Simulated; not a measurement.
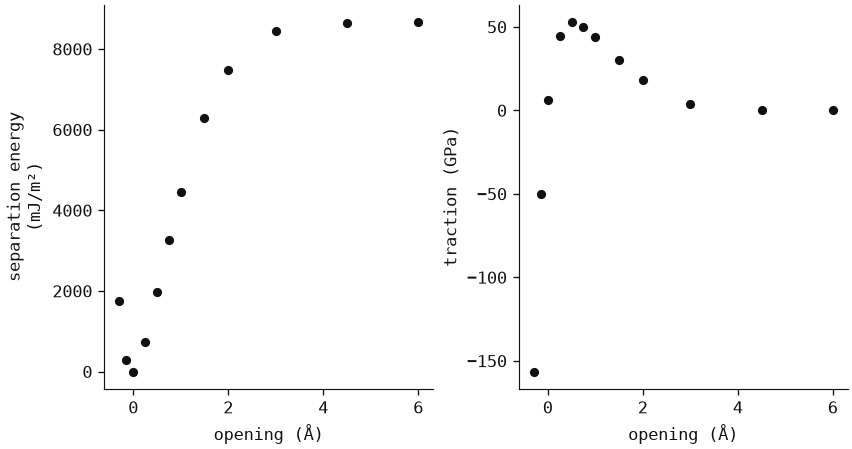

Caption: Separation energy and traction against opening for SiC, space group P6_3mc (No. 186).

The energy levels off at about 8660 mJ/m², the work of separating the two rigid halves, or 4330 mJ/m² for each new face on average. The energy rises on both sides of the starting structure, which is therefore the lowest of these points. The separation energy is 1753.2 mJ/m² at opening −0.30 Å and 8660.6 mJ/m² at 6.00 Å; the lowest computed point is at opening 0.00 Å (0.0 mJ/m²), and no other minimum shows. The traction goes from −156 GPa at opening −0.30 Å to 0 GPa at 6.00 Å, not monotonically, with a high of 53 GPa at 0.50 Å. The greatest sampled traction is 52.7 GPa.

Calculation: rigid opening of a crystal across a plane by lengthening cell vector c along the normal, one cut a cell, unrelaxed, by plane-wave density functional theory with PAW datasets, free energies less that of the undisturbed cell; scalar-relativistic. Level: r2SCAN, no spin polarisation.

```csv
setting,value
wave cutoff,500 eV
k mesh,8×8×3
occupations,Gaussian
smearing width,0.05 eV
k shift,"(0, 0, 0) (mesh steps)"
start,as given
height of the cut,0 (fraction of cell vector c)
```

The given structure:
```xyz
8
Lattice="-3.0760 0.0000 0.0000 -1.5380 -2.6639 0.0000 0.0000 0.0000 10.0960" Properties=species:S:1:pos:R:3 pbc="T T T"
Si   -1.5380   -0.8880    6.6003
Si   -1.5380   -0.8880    1.5523
Si   -3.0760   -1.7759    9.1243
Si   -3.0760   -1.7759    4.0763
C    -1.5380   -0.8880    8.5437
C    -1.5380   -0.8880    3.4957
C    -3.0760   -1.7759    0.9717
C    -3.0760   -1.7759    6.0197
```

Keep in mind: gap closes along the scan on a mesh chosen for the insulator; odd k mesh can miss points on the zone edge; reference crystal is not relaxed.

Cost: 12 of the runs behind this (r2SCAN single point; inputs of 8 atoms) took 4.6 to 13 s of wall time each (median 6.2 s), on 2 threads of Arm Neoverse V2 or Intel Xeon at 2.5 GHz (Skylake/Cascade Lake). Launch command: `dft run input.yaml --threads 2 --pin off --max-ram 5120MiB --backend cpu --events-out ev --progress --plain --runs-dir out`. The hosts were shared, and the program was a development build.
